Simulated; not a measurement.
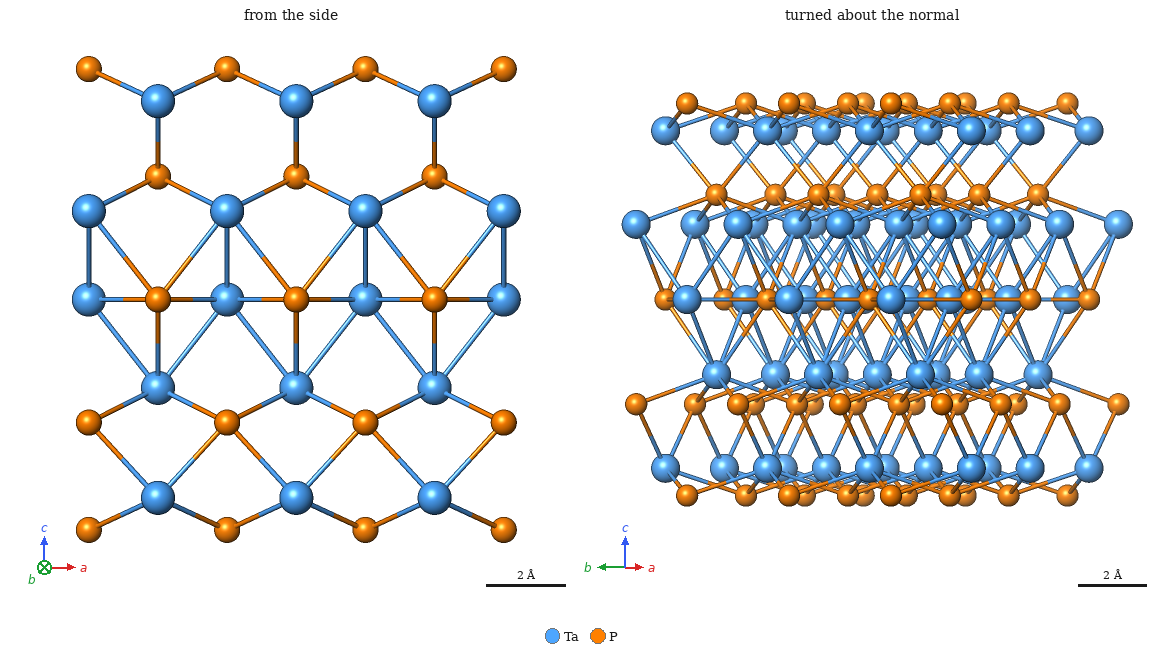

A ball-and-stick picture of a periodic slab, seen from the side and turned about the normal. The surface normal points up in side views; the vacuum is left out. 3×3 cells are drawn in the plane, with atoms at the edges repeated.

The cell holds 5 Ta, 5 P. The slab was cut from bulk TaP (I4_1/amd).

**With which atoms do the two faces end?**

The top face ends in P, the bottom face in P. The two faces are alike.

**Read the thickness off the scale bar.**

About 12 Å from the lowest to the highest atom.

**Name the atomic layers in order from the top face down.**

Nine planes: P / Ta / P / Ta / TaP / Ta / P / Ta / P.

**Name the surface by its Miller indices.**

(0 0 1).

Level of theory: DFT PBE, scalar-relativistic, plane waves, PAW. Settings were 420 eV cutoff, a 10×10×1 grid in reciprocal space, Gaussian smearing of 0.1 eV, no spin polarisation.

**State the work functions.**

5.16 eV on both faces.

The cell started as a structure based on an entry of the Crystallography Open Database, from which, or from its relaxed cell, a slab was cut. The atoms were relaxed in a fixed cell with DFT PBE, scalar-relativistic, plane waves, PAW.

Timing: the PBE relaxation behind this (10 atoms in its input) took 4.9 min of wall time on 2 threads of Intel Xeon Platinum 8375C (Ice Lake), with a peak memory of 0.87 GiB. Command: `dft run input.yaml --threads 2 --pin off --max-ram 4096MiB --backend cpu --events-out ev --progress --plain --runs-dir out`. The host was shared, so the time is rough. The program was a development build.
